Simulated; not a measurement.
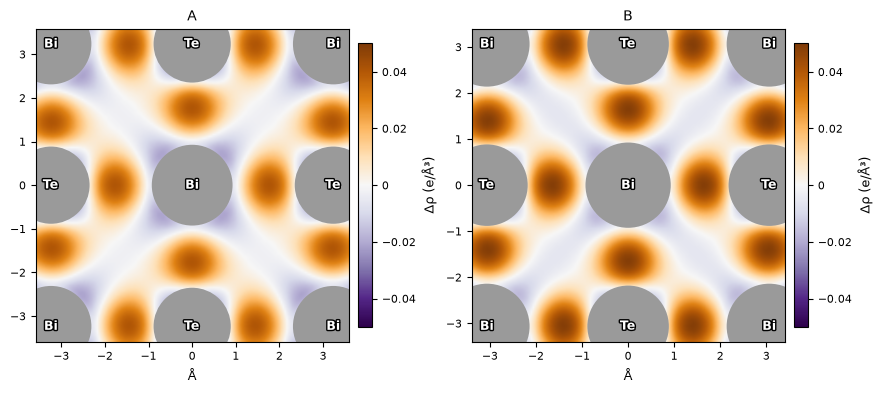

BiTe: deformation density on the (001) plane of the conventional cell at two volumes, with the same fractional coordinates and one colour scale. Grey discs cover the cores.

Space group Fm-3m.

Computed with DFT r2SCAN, scalar-relativistic, plane waves, PAW.

Q: How do the two volumes compare, and how does the bonding charge respond?

A: A is the larger cell: B has 85 % of the volume of A.
- From A to B, Bi–Te goes from 3.23 to 3.06 Å, and Δρ at its midpoint from +0.04 to +0.05 e/Å³.
- The pressure is 0 GPa in A and 12 GPa in B.
- Bader charges in A: Bi +0.45 and Te −0.45 e; in B: Bi +0.41 and Te −0.41 e.
- The rearranged charge is 0.14 e an atom in A and 0.13 e in B.

Run times: 25 s (base cell) and 23 s (scaled cell), on 1 thread of Arm Neoverse N1, on a shared host.
